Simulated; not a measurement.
## MoS$_{2}$: 5 runs along one coordinate

System: MoS$_{2}$ (6 atoms in the cell).
Method: DFT PBE+D3(BJ), scalar-relativistic, plane waves, PAW, PAW set soft_1, no spin polarisation.

The 5 runs differ only in the geometry, by a shift of atoms along one path in a fixed cell. The shift s is measured from run 3: S6 moves along the Cartesian direction (0.00, 0.00, 1.00), and S3, S4 and S5 with it in fixed proportion. The structure derives from an entry of the Crystallography Open Database.

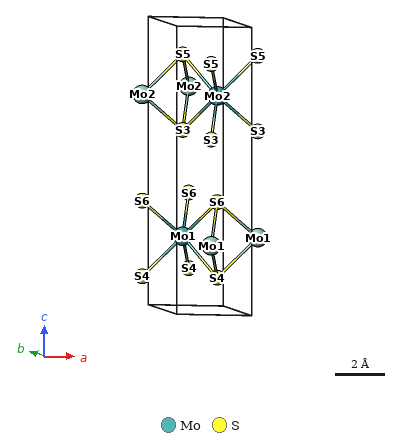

Figure 1. The structure of run 3 (ball-and-stick view of the cell of the calculation, seen slightly off an axis; neighbours outside the cell are drawn fainter; atoms are numbered from 1 in the order of the input). An atom can appear more than once, as a periodic image.

### Input of run 3
```yaml
crystal:
  lattice:
    - [3.1493579417, 0.0, 0.0]
    - [-1.5746789709, 2.7274239831, 0.0]
    - [0.0, 0.0, 12.0917670417]
  atoms:
    - { symbol: Mo, position: [0.3333333333, 0.6666666667, 0.25] }
    - { symbol: Mo, position: [0.6666666667, 0.3333333333, 0.75] }
    - { symbol: S, position: [0.3333333333, 0.6666666667, 0.6188427823] }
    - { symbol: S, position: [0.6666666667, 0.3333333333, 0.1188427823] }
    - { symbol: S, position: [0.3333333333, 0.6666666667, 0.8811572177] }
    - { symbol: S, position: [0.6666666667, 0.3333333333, 0.3811572177] }
basis:
  ecutwfc: 420
kpoints:
  mp_grid: { grid: [12, 12, 4] }
hamiltonian:
  xc: pbe
  pseudopotentials: { kind: paw, paw: { folder: soft_1 } }
  dispersion: d3bj
scf:
  occupations: { method: gaussian, width: 0.05 }
output:
  forces: true
  stress: true
  eigenvalues: true
```

Command:
```bash
dft run input.yaml --threads 2 --pin off --max-ram 4096MiB --backend cpu --events-out ev --progress --plain --runs-dir out
```

Run 2 differs from it as follows:
```diff
-    - { symbol: S, position: [0.3333333333, 0.6666666667, 0.6188427823] }
-    - { symbol: S, position: [0.6666666667, 0.3333333333, 0.1188427823] }
-    - { symbol: S, position: [0.3333333333, 0.6666666667, 0.8811572177] }
-    - { symbol: S, position: [0.6666666667, 0.3333333333, 0.3811572177] }
+    - { symbol: S, position: [0.3333333333, 0.6666666667, 0.6221508183] }
+    - { symbol: S, position: [0.6666666667, 0.3333333333, 0.1221508183] }
+    - { symbol: S, position: [0.3333333333, 0.6666666667, 0.8778491817] }
+    - { symbol: S, position: [0.6666666667, 0.3333333333, 0.3778491817] }
```

### Results, with one run withheld

| run | shift s of S6 (Å) | free energy per atom, from the lowest run given (meV) | pressure (GPa) | gap on the mesh (eV) | force along the path (eV/Å) |
| --- | --- | --- | --- | --- | --- |
| 1 | −0.0800 | 22.36 | 6.41 | 0.70 | 5.124 |
| 2 | −0.0400 | ? | ? | ? | ? |
| 3 | 0.0000 | 0.00 | −1.95 | 0.77 | −1.555 |
| 4 | 0.0200 | 7.66 | −3.79 | 0.74 | −3.031 |
| 5 | 0.0400 | 20.12 | −5.53 | 0.72 | −4.434 |

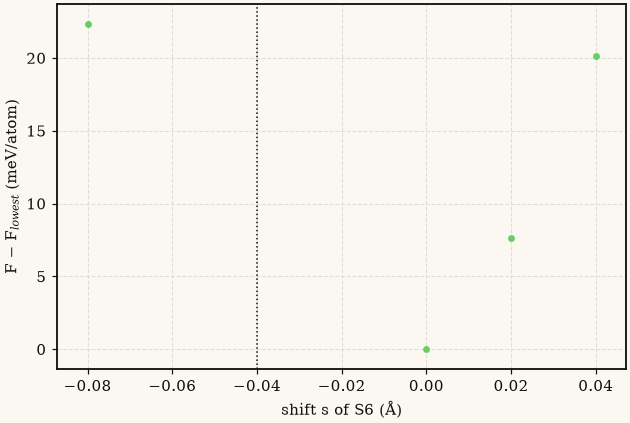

Figure 2. Free energy per atom of the runs given; the dotted line marks run 2.

Fit the runs given and predict run 2.

A quadratic polynomial in the coordinate, fitted to the 4 runs given, misses them by at most 0.13 meV per atom. With x = s + 0.0050, it reads F = −0.96458 + 177.02 x + 6505.8 x² (meV per atom). At run 2 it gives 0.81 meV per atom, and the run itself gives 0.05. The slope of the fit gives a force −dF/ds of 1.670 eV/Å along the path (summed over the atoms that move), and the printed forces give 1.623 eV/Å. The fit has its minimum at s = −0.0186 Å. The fit misses that run by 0.76 meV per atom. The gap on the mesh lies between 0.70 eV (run 1) and 0.80 eV (run 2); run 2 has 0.80 eV. These are gaps of this functional on this mesh, which can miss the band edges; they aren't the measured gap.

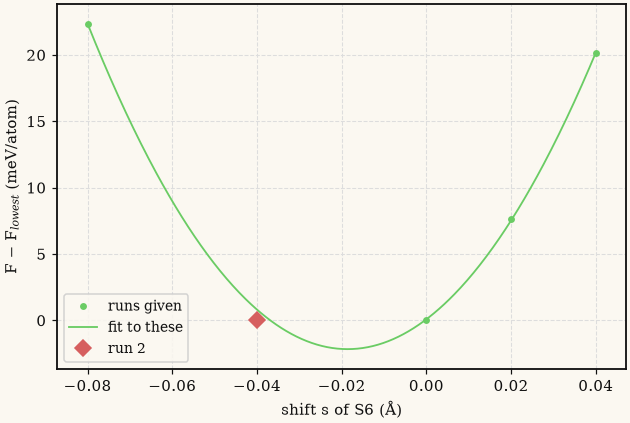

Figure 3. The fit and the withheld run.

### Output, shortened to warnings, some set-up lines, iterations and results (run 2)
```
Basis set: ecut = 420 eV, 2009 PW (Γ), exchange–correlation on 48×48×162 points (8 copies of the dense FFT grid, shifted against one another)
Symmetry: 24 space group operations
k-points: 57 of 576
Initial density: superposition of atomic densities (chi_scale 0.1, normalization cell, long waves kept (reshape's long-wave potential 0.07 eV rms))
[...]
SCF iter   1: F=—  HF=-13529.659659 eV  |F-HF|=—  |Δ(HF+E_count)|=         —  Δρ=6.15e-2  dr2=4.90e0  ethr=3.10e-3  ⟨swp⟩=8.8  Hψ=9659  notcnv=0
SCF iter   2: F=—  HF=-13528.511499 eV  |F-HF|=—  |Δ(HF+E_count)|=    1.15e0  Δρ=3.18e-2  dr2=1.29e0  ethr=3.10e-3  ⟨swp⟩=2.3  Hψ=3349  notcnv=0  defer=88
SCF iter   3: F=—  HF=-13528.150629 eV  |F-HF|=—  |Δ(HF+E_count)|=   3.61e-1  Δρ=5.57e-3  dr2=4.38e-2  ethr=2.48e-3  ⟨swp⟩=2.4  Hψ=2922  notcnv=0  defer=88
SCF iter   4: F=—  HF=-13528.149706 eV  |F-HF|=—  |Δ(HF+E_count)|=   9.23e-4  Δρ=1.45e-3  dr2=3.60e-3  ethr=8.42e-5  ⟨swp⟩=2.0  Hψ=2911  notcnv=0  defer=87
SCF iter   5: F=—  HF=-13528.151260 eV  |F-HF|=—  |Δ(HF+E_count)|=   1.55e-3  Δρ=6.07e-4  dr2=4.85e-4  ethr=6.93e-6  ⟨swp⟩=2.6  Hψ=3626  notcnv=0  defer=87
SCF iter   6: F=—  HF=-13528.151380 eV  |F-HF|=—  |Δ(HF+E_count)|=   1.21e-4  Δρ=7.98e-5  dr2=8.39e-6  ethr=9.32e-7  ⟨swp⟩=2.2  Hψ=2851  notcnv=0  defer=87
SCF iter   7: F=—  HF=-13528.151403 eV  |F-HF|=—  |Δ(HF+E_count)|=   2.23e-5  Δρ=2.36e-5  dr2=6.01e-7  ethr=1.61e-8  ⟨swp⟩=2.2  Hψ=2917  notcnv=0  defer=87
SCF iter   8: F=-13528.151405 eV  HF=-13528.151405 eV  |F-HF|=2.65e-8  |Δ(HF+E_count)|=   2.04e-6  Δρ=3.72e-6  dr2=1.28e-8  ethr=1.92e-10  ⟨swp⟩=12.9  Hψ=9715  notcnv=0
SCF 1 converged in 8 iterations: F = -13528.151405 eV  dr2 = 1.28e-8
SCF converged after 8 iterations
Free energy (F): -13528.151405 eV
Harris-Foulkes:  -13528.151405 eV  (|F-HF|=2.65e-8)
Internal energy: -13528.151405 eV  (E = F + TS)
E sigma→0 (E₀):  -13528.151405 eV
Fermi energy:    11.909404 eV
--- Per-component energies (eV) ---
  E_band       = -288.772970
  E_kinetic    = 1273.123662
  E_local      = -3810.321035  (includes V_loc(G=0)·N_el)
  E_nonlocal   = 434.067213
  E_hartree    = 1472.803876
  E_xc         = -710.632516
  E_vxc        = -773.835304  (∫ρ·V_xc dr)
  E_paw        = -8857.505383  (= ΣΔE_a)
  E_vpaw       = -357.413786  (= ΣTr[D̂ρ^β])
  E_aug_tail   = 0.000090  (compensation charges beyond the density's cutoff)
  E_ewald      = -3327.062520
  E_disp       = -2.624792  (pairwise vdW)
  E_smearing   = -0.000000  (= −TS)
  E_closure    = -0.000000  (closes the sum)
  Σ components = -13528.151405   (vs F -13528.151405, Δ=0.00e0)
--- Forces (eV/Å), atoms counted from 1 ---
  atom   1  Mo    -0.00000000    -0.00000000     0.00000000
  atom   2  Mo     0.00000000     0.00000000     0.00000000
  atom   3  S      0.00000000     0.00000000    -0.40579851
  atom   4  S     -0.00000000    -0.00000000    -0.40579851
  atom   5  S      0.00000000     0.00000000     0.40579851
  atom   6  S     -0.00000000    -0.00000000     0.40579851
  max |Σ_I F_I| component: 5.55e-17 eV/Å
--- Stress (GPa, compression-positive) ---
        1.288365       0.000000       0.000000
        0.000000       1.288365       0.000000
        0.000000       0.000000       3.504257
  P = ⅓ Tr σ = 2.0270 GPa (20.270 kbar)
```

Time and hardware: 5 timed runs behind this (PBE+D3(BJ) single point; inputs of 6 atoms) took 11 to 12 s of wall time each (median 12 s), on 2 threads of Arm Neoverse N1. The hosts were shared, and the program was a development build.
